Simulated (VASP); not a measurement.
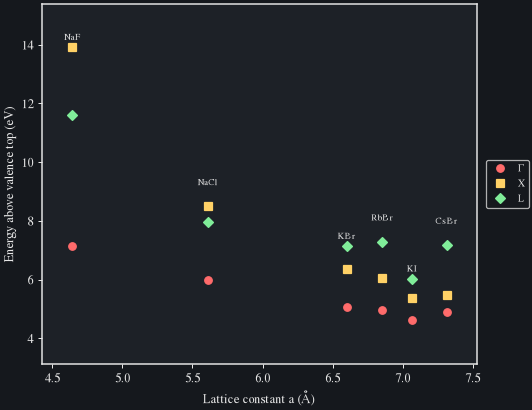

Lowest conduction level at each named k point, counted from the valence-band top at Γ, for six rocksalt crystals against the lattice constant, each in its database cell. All by VASP with r2SCAN, without spin-orbit coupling, no moments; potentials: VASP PAW PBE potentials, release 64 (Na_pv, F) (NaF); VASP PAW PBE potentials, release 64 (Na_pv, Cl) (NaCl); VASP PAW PBE potentials, release 64 (Br, K_sv) (KBr); VASP PAW PBE potentials, release 64 (Rb_sv, Br) (RbBr); VASP PAW PBE potentials, release 64 (I, K_sv) (KI); VASP PAW PBE potentials, release 64 (Cs_sv, Br) (CsBr).

Does the value at Γ follow the lattice constant?

Closely: it falls by about 0.9 eV per Å (correlation −0.98). More than one element changes from compound to compound, so size isn't the only cause. The lowest value is 4.61 eV (KI) and the highest 7.16 eV (NaF).

With the valence top at Γ, which of these have their lowest conduction level there too?

NaF, NaCl, KBr, RbBr, KI and CsBr (direct among these points).

```
compound  a (Å)    k mesh  Γ (eV)  X (eV)  L (eV)
     NaF  4.640  12×12×12    7.16   13.91   11.61
    NaCl  5.608     8×8×8    5.99    8.49    7.98
     KBr  6.600     8×8×8    5.08    6.36    7.13
    RbBr  6.854  10×10×10    4.97    6.06    7.29
      KI  7.066     8×8×8    4.61    5.37    6.02
    CsBr  7.314     4×4×4    4.89    5.49    7.18
```

The PAW data sets were made with another functional. LDA, GGA and most meta-GGA functionals understate gaps. Spin-orbit coupling is left out, which matters for Cs, I and Br. NaCl: the cell was derived from a database entry in an earlier step, so it needn't be the measured one. The usual form of CsBr is CsCl-type. The cells aren't all at rest for this functional, so they lie at different pressures.

Wall times with 2 atoms in the input: r2SCAN single point (3 runs), 43 s to 11 min each; r2SCAN band structure (3 runs), 2.7 to 16 min each. They ran on one MPI rank of various AMD EPYC and Intel Xeon processors. Launch command: `mpirun -np 1 vasp_std > vasp.out`. This isn't a like-for-like benchmark. The hosts were shared, so the times are rough.
